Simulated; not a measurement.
System: CsLiWO₄, space group I-4 (No. 82).

Input file:
```
crystal:
  lattice:
    - [-2.9604785415, 2.9604785415, 4.1169416962]
    - [2.9604785415, -2.9604785415, 4.1169416962]
    - [2.9604785415, 2.9604785415, -4.1169416962]
  atoms:
    - { symbol: Cs, position: [0.0, 0.0, 0.0] }
    - { symbol: Li, position: [0.75, 0.25, 0.5] }
    - { symbol: W, position: [0.5, 0.5, 0.0] }
    - { symbol: O, position: [0.6119326789, 0.4403862266, 0.301394681] }
    - { symbol: O, position: [0.1389915456, 0.3105379979, 0.698605319] }
    - { symbol: O, position: [0.5596137734, 0.8610084544, 0.1715464523] }
    - { symbol: O, position: [0.6894620021, 0.3880673211, 0.8284535477] }
kpoints:
  mp_grid: { grid: [6, 6, 6] }
hamiltonian:
  xc: r2scan
scf:
  occupations: { method: fixed }
dielectric: {}
```

Run as:
```bash
dft run input.yaml --threads 4 --pin off --max-ram 5529MiB --backend cpu --events-out ev --progress --plain --runs-dir out
```

Calculation: Born effective charges by linear response at the zone centre, in units of the proton charge, Cartesian axes of the given cell; DFT, r2SCAN, plane waves, PAW. Level: r2SCAN, no spin polarisation.

```csv
setting,value
periodic directions,3
potentials,PAW
wave cutoff,500 eV
k mesh,6×6×6
```

Predict the mean Born effective charge of each atom. The cases: Cs; Li; W; O 1; O 2; O 3; O 4.

The largest in size is that of W, 3.32 e, and the charges add up to 0.00 e. O 1, O 2, O 3 and O 4 are equally anisotropic; for O 1: its diagonal components run from −2.08 to −0.89 e.

| atom | mean Born effective charge (e) | Born charge xx (e) | Born charge zz (e) |
| --- | --- | --- | --- |
| Cs | 1.32 | 1.319 | 1.319 |
| Li | 1.29 | 1.302 | 1.264 |
| W | 3.32 | 3.312 | 3.342 |
| O 1 | −1.48 | −0.886 | −1.481 |
| O 2 | −1.48 | −0.886 | −1.481 |
| O 3 | −1.48 | −2.080 | −1.481 |
| O 4 | −1.48 | −2.080 | −1.481 |

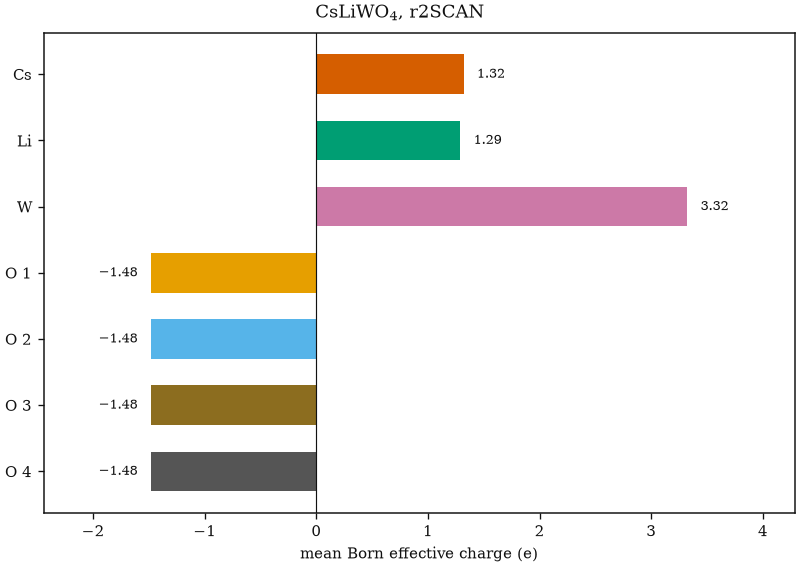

Run time: the run behind this (7 atoms in its input) took 3.8 min of wall time on 4 threads of Arm Neoverse V2, with a peak memory of 3.6 GiB. The host was shared, so the time is rough. The program was a development build.
